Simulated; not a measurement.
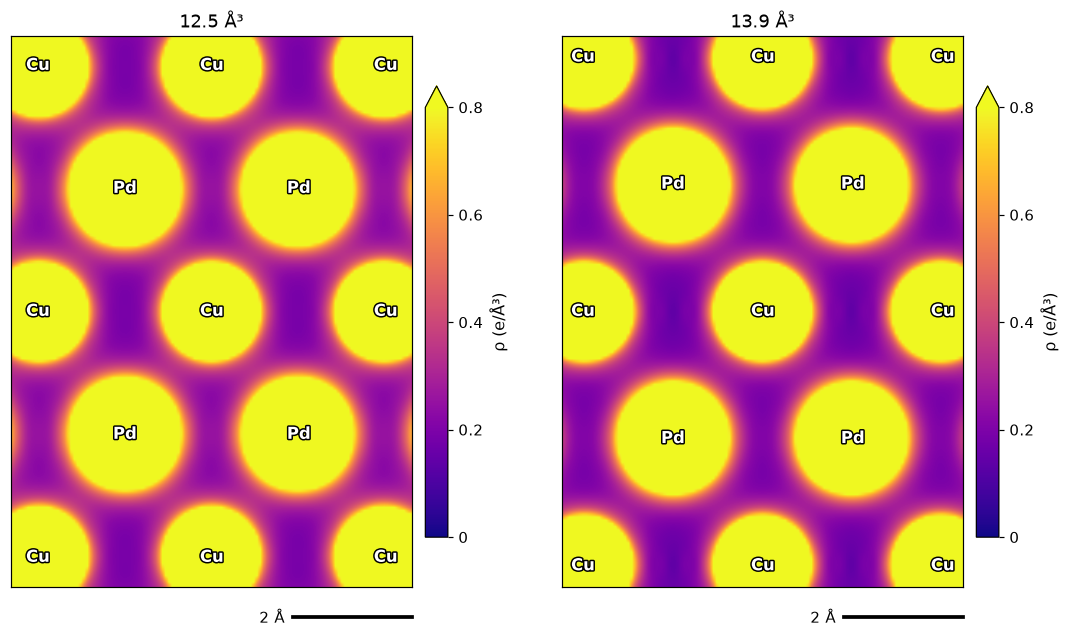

CuPd. The valence electron density of cells scaled evenly to different volumes (given per atom above each panel), on the (011̄) plane of each (indices in the axes of the cell below), at one length scale and on one colour scale.

Computed without spin polarisation.

Computed with an electronic-structure code, DFT, PBEsol, PAW with the program's default frozen-core files, scalar-relativistic.

Core electrons are frozen (PAW), and the valence fields are smoothed inside the atomic spheres.

The largest cell:

```
CELL_PARAMETERS angstrom
3.02732 0.00000 0.00000
0.00000 3.02732 0.00000
0.00000 0.00000 3.02732
ATOMIC_POSITIONS crystal
Cu 0.00000 0.00000 0.00000
Pd 0.50000 0.50000 0.50000
```

| volume (Å³/atom) | Cu–Pd contact in the plane (Å) | ρ at its midpoint (e/Å³) | pressure (GPa) | 
| --- | --- | --- | --- |
| 12.54 | 2.535 | 0.354 | 7.1 | 
| 13.34 | 2.588 | ? | ? | 
| 13.87 | 2.622 | 0.298 | −10.2 | 

**What values belong in the row with question marks?**

Over the known rows ln ρ falls by 1.98 per Å of Cu–Pd distance (the line through the two), which gives 0.319 e/Å³ at 2.588 Å; the calculation gives 0.320 e/Å³. For the pressure, a straight line in volume between the neighbouring rows gives −3.3 GPa; the calculation gives −4.6, lower because pressure rises ever faster on compression.

Run times: 3 timed runs behind this (inputs of 2 atoms) needed 2.9 to 10 s of wall time each, on one thread of AMD EPYC 9R45 (Zen 5). Launch command: `dft run input.yaml --threads 1 --pin off --max-ram 3072MiB --backend cpu --events-out ev --progress --plain --runs-dir out`. The hosts were shared, so the times are rough. The program was a development build.
